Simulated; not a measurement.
## AlP: one change and its effect

System: AlP (I-4m2, 2 atoms in the cell).
Method of the first run: DFT PBE, scalar-relativistic, plane waves, PAW, no spin polarisation.

The structure derives from an entry of the Crystallography Open Database. Text and figures count atoms from 1; the logs count them from 0 in places.

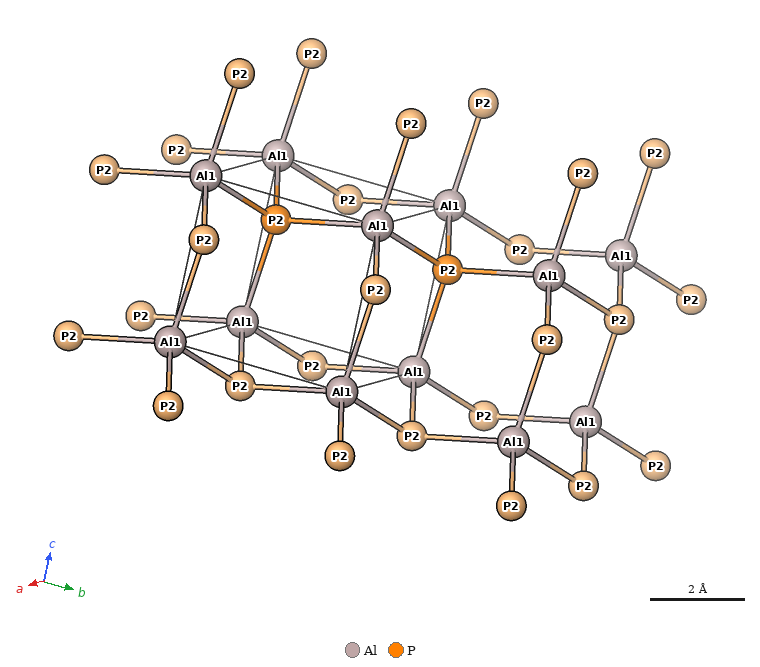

The structure (ball-and-stick view of the reduced cell, repeated 1 × 2 × 1, seen slightly off an axis; neighbours outside the cell are drawn fainter; atoms are numbered from 1 in the order of the input). Near neighbours in the crystal (not all of them lie inside the picture): Al has 4 P at 2.38 Å; P has 4 Al at 2.38 Å.

Input file, the first run:
```yaml
crystal:
  lattice:
    - [0.0, 2.7534005734, 2.7534005734]
    - [2.7258665677, 0.0, 2.7534005734]
    - [2.7258665677, 2.7534005734, 0.0]
  atoms:
    - { symbol: Al, position: [0.0, 0.0, 0.0] }
    - { symbol: P, position: [0.75, 0.75, 0.75] }
basis:
  ecutwfc: 420
kpoints:
  mp_grid: { grid: [8, 8, 8] }
hamiltonian:
  xc: pbe
scf:
  occupations: { method: gaussian, width: 0.05 }
output:
  forces: true
  stress: true
  eigenvalues: true
```

Command:
```bash
dft run input.yaml --threads 1 --pin off --max-ram 2560MiB --backend cpu --events-out ev --progress --plain --runs-dir out
```

Hardware: 1 thread of Arm Neoverse V2, 24 GiB of memory available, shared host.

Output, shortened to warnings, some set-up lines, iterations and results (the first run):
```
Basis set: ecut = 420 eV, 853 PW (Γ), exchange–correlation on 54×54×54 points (8 copies of the dense FFT grid, shifted against one another)
Symmetry: 8 space group operations
k-points: 59 of 512 (time reversal used)
Initial density: superposition of atomic densities (neutral atoms: chi_scale 0, normalization atom), corrected by the library's trained network
[...]
SCF iter   1: F=—  HF=-1294.441616 eV  |F-HF|=—  |Δ(HF+E_count)|=         —  Δρ=1.30e-3  dr2=1.16e-3  ethr=1.77e-3  ⟨swp⟩=6.2  Hψ=4410  notcnv=0
SCF iter   2: F=—  HF=-1294.441469 eV  |F-HF|=—  |Δ(HF+E_count)|=   1.46e-4  Δρ=3.83e-4  dr2=4.83e-5  ethr=1.45e-5  ⟨swp⟩=2.3  Hψ=1214  notcnv=0
SCF iter   3: F=—  HF=-1294.441525 eV  |F-HF|=—  |Δ(HF+E_count)|=   5.55e-5  Δρ=1.61e-4  dr2=7.18e-6  ethr=6.04e-7  ⟨swp⟩=2.2  Hψ=687  notcnv=0
SCF iter   4: F=—  HF=-1294.441536 eV  |F-HF|=—  |Δ(HF+E_count)|=   1.10e-5  Δρ=1.56e-5  dr2=1.58e-7  ethr=8.98e-8  ⟨swp⟩=2.6  Hψ=721  notcnv=0
SCF iter   5: F=-1294.441536 eV  HF=-1294.441536 eV  |F-HF|=2.60e-8  |Δ(HF+E_count)|=   3.23e-8  Δρ=7.47e-6  dr2=3.57e-8  ethr=1.98e-9  ⟨swp⟩=2.2  Hψ=738  notcnv=0
SCF iter   6: F=-1294.441536 eV  HF=-1294.441536 eV  |F-HF|=2.76e-9  |Δ(HF+E_count)|=   1.02e-8  Δρ=2.54e-6  dr2=3.90e-9  ethr=4.46e-10  ⟨swp⟩=4.0  Hψ=2779  notcnv=0
SCF 1 converged in 6 iterations: F = -1294.441536 eV  dr2 = 3.90e-9
SCF converged after 6 iterations
Free energy (F): -1294.441536 eV
Harris-Foulkes:  -1294.441536 eV  (|F-HF|=2.76e-9)
Internal energy: -1294.441536 eV  (E = F + TS)
E sigma→0 (E₀):  -1294.441536 eV
Fermi energy:    5.700783 eV
--- Per-component energies (eV) ---
  E_band       = 3.946890
  E_kinetic    = 93.443936
  E_local      = -83.350278  (includes V_loc(G=0)·N_el)
  E_nonlocal   = 44.524181
  E_hartree    = 25.267833
  E_xc         = -101.394574
  E_vxc        = -89.872829  (∫ρ·V_xc dr)
  E_paw        = -1036.874376  (= ΣΔE_a)
  E_vpaw       = -11.333419  (= ΣTr[D̂ρ^β])
  E_aug_tail   = 0.000001  (compensation charges beyond the density's cutoff)
  E_ewald      = -236.058259
  E_smearing   = -0.000000  (= −TS)
  E_closure    = -0.000000  (closes the sum)
  Σ components = -1294.441536   (vs F -1294.441536, Δ=0.00e0)
--- Forces (eV/Å), atoms counted from 1 ---
  atom   1  Al     0.00000000     0.00000000    -0.00000000
  atom   2  P      0.00000000     0.00000000     0.00000000
  max |Σ_I F_I| component: 0.00e0 eV/Å
--- Stress (GPa, compression-positive) ---
        1.309551       0.000000       0.000000
        0.000000       0.681506      -0.000000
        0.000000      -0.000000       0.681506
  P = ⅓ Tr σ = 0.8909 GPa (8.909 kbar)
```

The input of the second run differs as follows (lines with − go, lines with + come):
```diff
-  mp_grid: { grid: [8, 8, 8] }
+  mp_grid: { grid: [3, 3, 3] }
```

What does this change do to the results?

The free energy of the second run is 185.3 meV per atom higher, which measures how much it depends on this numerical setting. The gap on the mesh goes from 1.55 to 2.10 eV. The pressure goes from 0.89 to 2.23 GPa. The number of SCF iterations is the same. The irreducible k-points go from 59 to 6.

Output, shortened to warnings, some set-up lines, iterations and results (the second run):
```
Basis set: ecut = 420 eV, 853 PW (Γ), exchange–correlation on 54×54×54 points (8 copies of the dense FFT grid, shifted against one another)
Symmetry: 8 space group operations
k-points: 6 of 27 (time reversal used)
Initial density: superposition of atomic densities (neutral atoms: chi_scale 0, normalization atom), corrected by the library's trained network
[...]
SCF iter   1: F=—  HF=-1294.073195 eV  |F-HF|=—  |Δ(HF+E_count)|=         —  Δρ=3.67e-3  dr2=1.01e-2  ethr=1.77e-3  ⟨swp⟩=6.8  Hψ=472  notcnv=0
SCF iter   2: F=—  HF=-1294.070875 eV  |F-HF|=—  |Δ(HF+E_count)|=   2.32e-3  Δρ=1.26e-3  dr2=6.22e-4  ethr=1.26e-4  ⟨swp⟩=2.8  Hψ=137  notcnv=0
SCF iter   3: F=—  HF=-1294.070878 eV  |F-HF|=—  |Δ(HF+E_count)|=   3.00e-6  Δρ=5.27e-4  dr2=1.10e-4  ethr=7.78e-6  ⟨swp⟩=2.0  Hψ=65  notcnv=0
SCF iter   4: F=—  HF=-1294.070916 eV  |F-HF|=—  |Δ(HF+E_count)|=   3.75e-5  Δρ=6.21e-5  dr2=1.19e-6  ethr=1.38e-6  ⟨swp⟩=2.3  Hψ=74  notcnv=0
SCF iter   5: F=—  HF=-1294.070914 eV  |F-HF|=—  |Δ(HF+E_count)|=   1.69e-6  Δρ=1.11e-5  dr2=6.53e-8  ethr=1.49e-8  ⟨swp⟩=2.2  Hψ=70  notcnv=0
SCF iter   6: F=-1294.070914 eV  HF=-1294.070914 eV  |F-HF|=6.71e-10  |Δ(HF+E_count)|=   2.34e-8  Δρ=1.13e-6  dr2=3.28e-10  ethr=8.16e-10  ⟨swp⟩=4.0  Hψ=278  notcnv=0
SCF 1 converged in 6 iterations: F = -1294.070914 eV  dr2 = 3.28e-10
SCF converged after 6 iterations
Free energy (F): -1294.070914 eV
Harris-Foulkes:  -1294.070914 eV  (|F-HF|=6.71e-10)
Internal energy: -1294.070914 eV  (E = F + TS)
E sigma→0 (E₀):  -1294.070914 eV
Fermi energy:    6.089982 eV
--- Per-component energies (eV) ---
  E_band       = 5.050408
  E_kinetic    = 94.734770
  E_local      = -84.600880  (includes V_loc(G=0)·N_el)
  E_nonlocal   = 44.361868
  E_hartree    = 26.076004
  E_xc         = -101.715203
  E_vxc        = -90.281539  (∫ρ·V_xc dr)
  E_paw        = -1036.869216  (= ΣΔE_a)
  E_vpaw       = -11.315870  (= ΣTr[D̂ρ^β])
  E_aug_tail   = 0.000001  (compensation charges beyond the density's cutoff)
  E_ewald      = -236.058259
  E_smearing   = -0.000000  (= −TS)
  E_closure    = 0.000000  (closes the sum)
  Σ components = -1294.070914   (vs F -1294.070914, Δ=0.00e0)
--- Forces (eV/Å), atoms counted from 1 ---
  atom   1  Al     0.00000000     0.00000000    -0.00000000
  atom   2  P      0.00000000     0.00000000     0.00000000
  max |Σ_I F_I| component: 0.00e0 eV/Å
--- Stress (GPa, compression-positive) ---
        2.674524       0.000000       0.000000
        0.000000       2.010092       0.000000
        0.000000       0.000000       2.010092
  P = ⅓ Tr σ = 2.2316 GPa (22.316 kbar)
```

The two runs side by side:

| quantity | the first run | the second run |
| --- | --- | --- |
| outcome | converged | converged |
| free energy per atom (eV) | −647.2208 | −647.0355 |
| gap on the mesh (eV) | 1.55 | 2.10 |
| pressure (GPa) | 0.89 | 2.23 |
| largest force (eV/Å) | 0.000 | 0.000 |
| SCF iterations | 6 | 6 |
| irreducible k-points | 59 | 6 |
| plane waves at Γ | 853 | 853 |

For the second run: These settings are looser than, or depart from, a standard set-up, so the numbers are not reference values for this system.

Of two timed runs behind this (inputs of 2 atoms), the shorter took 0.47 s of wall time and the longer 1.9 s, on one thread of Arm Neoverse V2. Among them: PBE single point, 1.9 s. The machines were shared with other jobs. The program was a development build.
